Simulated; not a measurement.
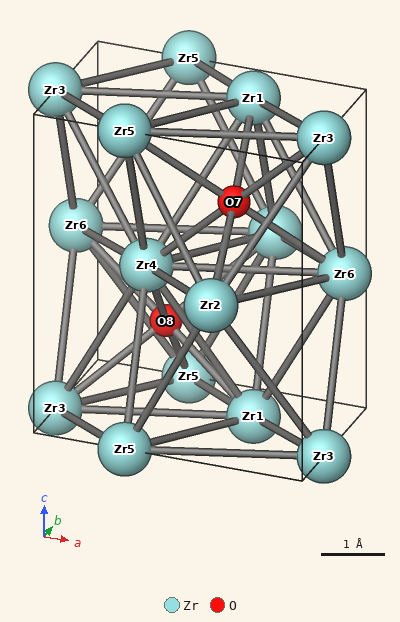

**Figure 1.** The input geometry of the first run (ball-and-stick view of the cell of the calculation, set on other vectors, seen slightly off an axis; atoms are numbered from 1 in the order of the input). An atom can appear more than once, as a periodic image.

**Two runs on Zr$_{3}$O**

System: Zr$_{3}$O (P6₃22, 8 atoms in the cell).
Method of the first run: DFT, PBE, plane waves, PAW, Ueff = 5 eV on Zr d, no spin polarisation.

The structure derives from an entry of the Crystallography Open Database. Text and figures count atoms from 1; the logs count them from 0 in places.

### The input, the first run
```yaml
crystal:
  lattice:
    - [5.2153518187, 0.0, 0.0]
    - [0.0, 5.6503126049, 0.0]
    - [0.0, -2.8251563025, 4.8933142552]
  atoms:
    - { symbol: Zr, position: [0.0, 0.0, 0.3393693577] }
    - { symbol: Zr, position: [0.5, 0.3393693577, 0.3393693577] }
    - { symbol: Zr, position: [0.0, 0.3393693577, 0.0] }
    - { symbol: Zr, position: [0.5, 0.0, 0.6606306423] }
    - { symbol: Zr, position: [0.0, 0.6606306423, 0.6606306423] }
    - { symbol: Zr, position: [0.5, 0.6606306423, 0.0] }
    - { symbol: O, position: [0.75, 0.6666666667, 0.3333333333] }
    - { symbol: O, position: [0.25, 0.3333333333, 0.6666666667] }
basis:
  ecutwfc: 420
kpoints:
  mp_grid: { grid: [7, 6, 7] }
hamiltonian:
  xc: pbe
  hubbard: { sites: [{ species: Zr, l: d, u_eff: 5.0 }], double_counting: fll }
scf:
  occupations: { method: gaussian, width: 0.1 }
  mixing: { preconditioner: local_kerker }
output:
  forces: true
  eigenvalues: true
  stress: true
```

Command:
```bash
dft run input.yaml --threads 2 --pin off --max-ram 5120MiB --backend cpu --events-out ev --progress --plain --runs-dir out
```

Hardware: 2 threads of Intel Xeon @ 2.50GHz (Skylake/Cascade Lake), 32 GiB of memory available, shared host.

### Output, shortened to warnings, some set-up lines, iterations and results (the first run)
```
Warning: crystal.symmetry: narrowed to the stabiliser of the k-point mesh — unitary ops 12 → 2; excluded 10 operations that carry a point of the 7×6×7 mesh (shift [0, 0, 0]) off the mesh (the run samples exactly the mesh kpoints.mp_grid names, as under crystal.symmetry.detect: false, and its converged state has the mesh's symmetry, not the crystal's; ε∞, the Born charges and the force constants …
Basis set: ecut = 420 eV, 2825 PW (Γ), exchange–correlation on 72×80×80 points (8 copies of the dense FFT grid, shifted against one another)
Symmetry: 2 space group operations
k-points: 88 of 294 (time reversal used)
Initial density: superposition of atomic densities (chi_scale 0.1, normalization cell, long waves of neutral atoms under a Hubbard term (reshape's long-wave potential 0.05 eV rms, cloud 2.41 Å wide))
[...]
SCF iter   1: F=—  HF=-26216.689267 eV  |F-HF|=—  |Δ(HF+E_count)|=         —  Δρ=1.14e-1  dr2=2.62e1  ethr=3.10e-3  ⟨swp⟩=7.1  Hψ=18969  notcnv=0
SCF iter   2: F=—  HF=-26213.003640 eV  |F-HF|=—  |Δ(HF+E_count)|=    3.69e0  Δρ=3.62e-2  dr2=2.14e0  ethr=3.10e-3  ⟨swp⟩=3.8  Hψ=9555  notcnv=0  defer=234
SCF iter   3: F=—  HF=-26212.850605 eV  |F-HF|=—  |Δ(HF+E_count)|=   1.53e-1  Δρ=1.56e-2  dr2=6.82e-1  ethr=2.54e-3  ⟨swp⟩=2.0  Hψ=7200  notcnv=0  defer=254
SCF iter   4: F=—  HF=-26212.785191 eV  |F-HF|=—  |Δ(HF+E_count)|=   6.54e-2  Δρ=2.97e-3  dr2=1.44e-2  ethr=8.12e-4  ⟨swp⟩=2.2  Hψ=6197  notcnv=0  defer=254
SCF iter   5: F=—  HF=-26212.792186 eV  |F-HF|=—  |Δ(HF+E_count)|=   7.00e-3  Δρ=1.35e-3  dr2=1.58e-3  ethr=1.71e-5  ⟨swp⟩=2.1  Hψ=6738  notcnv=0  defer=233
SCF iter   6: F=—  HF=-26212.797079 eV  |F-HF|=—  |Δ(HF+E_count)|=   4.89e-3  Δρ=6.88e-4  dr2=5.43e-4  ethr=1.88e-6  ⟨swp⟩=2.7  Hψ=8169  notcnv=0  defer=233
SCF iter   7: F=—  HF=-26212.798856 eV  |F-HF|=—  |Δ(HF+E_count)|=   1.78e-3  Δρ=3.01e-4  dr2=1.03e-4  ethr=6.47e-7  ⟨swp⟩=3.0  Hψ=8527  notcnv=0  defer=233
SCF iter   8: F=—  HF=-26212.799042 eV  |F-HF|=—  |Δ(HF+E_count)|=   1.87e-4  Δρ=1.32e-4  dr2=1.70e-5  ethr=1.23e-7  ⟨swp⟩=2.4  Hψ=7870  notcnv=0  defer=233
SCF iter   9: F=—  HF=-26212.799124 eV  |F-HF|=—  |Δ(HF+E_count)|=   8.17e-5  Δρ=6.72e-5  dr2=4.11e-6  ethr=2.02e-8  ⟨swp⟩=3.0  Hψ=8750  notcnv=0  defer=235
SCF iter  10: F=—  HF=-26212.799152 eV  |F-HF|=—  |Δ(HF+E_count)|=   2.85e-5  Δρ=2.36e-5  dr2=5.64e-7  ethr=4.89e-9  ⟨swp⟩=3.0  Hψ=8741  notcnv=0  defer=235
SCF iter  11: F=—  HF=-26212.799155 eV  |F-HF|=—  |Δ(HF+E_count)|=   2.33e-6  Δρ=1.04e-5  dr2=1.22e-7  ethr=1.19e-10  ⟨swp⟩=13.8  Hψ=23249  notcnv=0
SCF iter  12: F=-26212.799155 eV  HF=-26212.799155 eV  |F-HF|=2.05e-8  |Δ(HF+E_count)|=   1.87e-7  Δρ=6.75e-6  dr2=7.14e-8  ethr=1.19e-10  ⟨swp⟩=4.0  Hψ=13701  notcnv=0
SCF 1 converged in 12 iterations: F = -26212.799155 eV  dr2 = 7.14e-8
SCF converged after 12 iterations
Free energy (F): -26212.799155 eV
Harris-Foulkes:  -26212.799155 eV  (|F-HF|=2.05e-8)
Internal energy: -26212.767012 eV  (E = F + TS)
E sigma→0 (E₀):  -26212.783083 eV
Entropy (-TS):   -0.032143 eV (-4.018 meV/atom)
Fermi energy:    15.426890 eV
--- Per-component energies (eV) ---
  E_band       = -497.888443
  E_kinetic    = 2353.485328
  E_local      = -4371.225810  (includes V_loc(G=0)·N_el)
  E_nonlocal   = 570.076270
  E_hartree    = 1411.662708
  E_xc         = -1121.237387
  E_vxc        = -1338.836037  (∫ρ·V_xc dr)
  E_hubbard    = 30.595842  (on-site DFT+U / exact-exchange correction)
  E_vhub       = 16.884967  (the Hubbard potential's part of the band-sum identity)
  E_paw        = -18038.537700  (= ΣΔE_a)
  E_vpaw       = -551.607945  (= ΣTr[D̂ρ^β])
  E_aug_tail   = 0.005040  (compensation charges beyond the density's cutoff)
  E_ewald      = -7047.591301
  E_smearing   = -0.032143  (= −TS)
  E_closure    = 0.000000  (closes the sum)
  Σ components = -26212.799155   (vs F -26212.799155, Δ=0.00e0)
--- Forces (eV/Å), atoms counted from 1 ---
  atom   1  Zr    -0.00362967     0.06303807    -0.09920405
  atom   2  Zr     0.00441389    -0.06446806    -0.09844134
  atom   3  Zr    -0.00081555    -0.11869745    -0.00183037
  atom   4  Zr    -0.00362967    -0.06303807     0.09920405
  atom   5  Zr     0.00441389     0.06446806     0.09844134
  atom   6  Zr    -0.00081555     0.11869745     0.00183037
  atom   7  O      0.00003168    -0.00004471    -0.00119744
  atom   8  O      0.00003168     0.00004471     0.00119744
  max |Σ_I F_I| component: 7.06e-7 eV/Å
--- Stress (GPa, compression-positive) ---
        6.588296      -0.000000      -0.000000
       -0.000000       6.638331       0.008385
       -0.000000       0.008385       6.586713
  P = ⅓ Tr σ = 6.6044 GPa (66.044 kbar)
Occupation matrices written to [file]
```

For the second run the input was changed thus:
```diff
-  hubbard: { sites: [{ species: Zr, l: d, u_eff: 5.0 }], double_counting: fll }
-  mixing: { preconditioner: local_kerker }
+  write_density: true
+  write_potential: true
+  elf: true
+  volumetric_format: npy
```

Predict how the results change.

The total energies belong to different models, so their difference says nothing on which is more stable or more accurate. The pressure goes from 6.60 to 0.06 GPa. The largest force goes from 0.119 to 0.006 eV/Å. The SCF takes 7 iterations against 12. On the same kind of shared host the second run took about 0.62 times as long. The two runs start from different initial densities, which also moves the count.

### Output, shortened to warnings, some set-up lines, iterations and results (the second run)
```
Warning: crystal.symmetry: narrowed to the stabiliser of the k-point mesh — unitary ops 12 → 2; excluded 10 operations that carry a point of the 7×6×7 mesh (shift [0, 0, 0]) off the mesh (the run samples exactly the mesh kpoints.mp_grid names, as under crystal.symmetry.detect: false, and its converged state has the mesh's symmetry, not the crystal's; ε∞, the Born charges and the force constants …
Basis set: ecut = 420 eV, 2825 PW (Γ), exchange–correlation on 72×80×80 points (8 copies of the dense FFT grid, shifted against one another)
Symmetry: 2 space group operations
k-points: 88 of 294 (time reversal used)
Initial density: superposition of atomic densities (neutral atoms: chi_scale 0, normalization atom), corrected by the library's trained network
[...]
SCF iter   1: F=—  HF=-26244.083917 eV  |F-HF|=—  |Δ(HF+E_count)|=         —  Δρ=7.79e-3  dr2=1.04e-1  ethr=1.77e-3  ⟨swp⟩=5.7  Hψ=17496  notcnv=0
SCF iter   2: F=—  HF=-26244.067120 eV  |F-HF|=—  |Δ(HF+E_count)|=   1.68e-2  Δρ=3.43e-3  dr2=2.17e-2  ethr=1.24e-4  ⟨swp⟩=2.0  Hψ=5843  notcnv=0  defer=2
SCF iter   3: F=—  HF=-26244.064761 eV  |F-HF|=—  |Δ(HF+E_count)|=   2.36e-3  Δρ=1.65e-3  dr2=7.97e-3  ethr=2.58e-5  ⟨swp⟩=1.1  Hψ=4418  notcnv=0  defer=2
SCF iter   4: F=—  HF=-26244.063312 eV  |F-HF|=—  |Δ(HF+E_count)|=   1.45e-3  Δρ=3.53e-4  dr2=2.51e-4  ethr=9.48e-6  ⟨swp⟩=2.0  Hψ=5685  notcnv=0  defer=2
SCF iter   5: F=—  HF=-26244.063268 eV  |F-HF|=—  |Δ(HF+E_count)|=   4.45e-5  Δρ=6.48e-5  dr2=5.22e-6  ethr=2.99e-7  ⟨swp⟩=3.0  Hψ=8022  notcnv=0  defer=2
SCF iter   6: F=—  HF=-26244.063229 eV  |F-HF|=—  |Δ(HF+E_count)|=   3.86e-5  Δρ=1.76e-5  dr2=4.49e-7  ethr=6.22e-9  ⟨swp⟩=2.0  Hψ=5916  notcnv=0  defer=2
SCF iter   7: F=-26244.063229 eV  HF=-26244.063229 eV  |F-HF|=6.24e-9  |Δ(HF+E_count)|=   1.02e-8  Δρ=3.67e-6  dr2=2.28e-8  ethr=1.19e-10  ⟨swp⟩=13.5  Hψ=28836  notcnv=0
SCF 1 converged in 7 iterations: F = -26244.063229 eV  dr2 = 2.28e-8
SCF converged after 7 iterations
Free energy (F): -26244.063229 eV
Harris-Foulkes:  -26244.063229 eV  (|F-HF|=6.24e-9)
Internal energy: -26244.033071 eV  (E = F + TS)
E sigma→0 (E₀):  -26244.048150 eV
Entropy (-TS):   -0.030158 eV (-3.770 meV/atom)
Fermi energy:    14.649021 eV
--- Per-component energies (eV) ---
  E_band       = -510.760403
  E_kinetic    = 2352.881697
  E_local      = -4379.488130  (includes V_loc(G=0)·N_el)
  E_nonlocal   = 573.535268
  E_hartree    = 1416.281487
  E_xc         = -1120.215639
  E_vxc        = -1337.689584  (∫ρ·V_xc dr)
  E_paw        = -18039.441444  (= ΣΔE_a)
  E_vpaw       = -552.565765  (= ΣTr[D̂ρ^β])
  E_aug_tail   = 0.004993  (compensation charges beyond the density's cutoff)
  E_ewald      = -7047.591301
  E_smearing   = -0.030158  (= −TS)
  E_closure    = 0.000000  (closes the sum)
  Σ components = -26244.063229   (vs F -26244.063229, Δ=0.00e0)
--- Forces (eV/Å), atoms counted from 1 ---
  atom   1  Zr    -0.00220234    -0.00029272     0.00426385
  atom   2  Zr     0.00365916    -0.00143962     0.00413867
  atom   3  Zr    -0.00160328     0.00159801    -0.00169687
  atom   4  Zr    -0.00220234     0.00029272    -0.00426385
  atom   5  Zr     0.00365916     0.00143962    -0.00413867
  atom   6  Zr    -0.00160328    -0.00159801     0.00169687
  atom   7  O      0.00014651     0.00111284     0.00032597
  atom   8  O      0.00014651    -0.00111284    -0.00032597
  max |Σ_I F_I| component: 1.13e-7 eV/Å
--- Stress (GPa, compression-positive) ---
        0.058078      -0.000000      -0.000000
       -0.000000       0.076514       0.011456
       -0.000000       0.011456       0.040050
  P = ⅓ Tr σ = 0.0582 GPa (0.582 kbar)
```

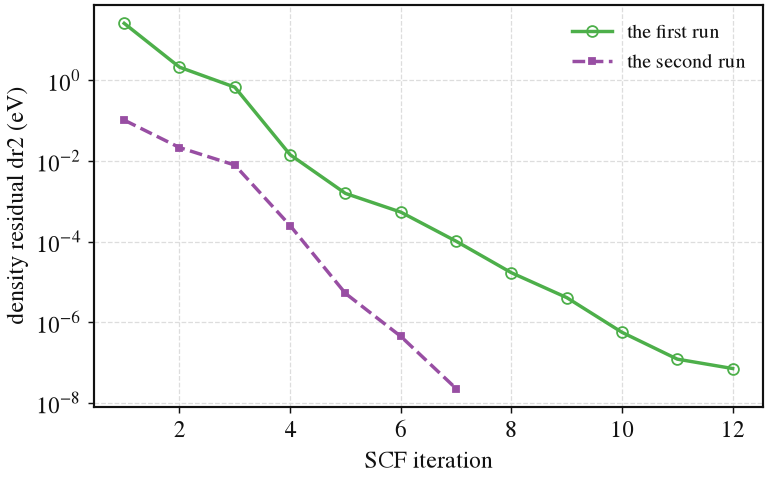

**Figure 2.** Convergence of the two runs: density residual dr2 against the SCF iteration. The first run takes 12 iterations in all, and the second run takes 7.

### The two runs side by side

```csv
quantity,the first run,the second run
outcome,converged,converged
free energy per atom (eV),−3276.5999,−3280.5079
"energy per atom, smearing taken to zero (eV)",−3276.5979,−3280.5060
gap on the mesh (eV),0.00,0.00
pressure (GPa),6.60,0.06
largest force (eV/Å),0.119,0.006
SCF iterations,12,7
irreducible k-points,88,88
plane waves at Γ,2825,2825
wall time (shared host),84 s,52 s
```

For both runs: Warnings: the k-point mesh lowers the symmetry that the run can use. For the first run: The cell is under a pressure of 6.6 GPa at this level, so it is not at its volume of zero pressure.
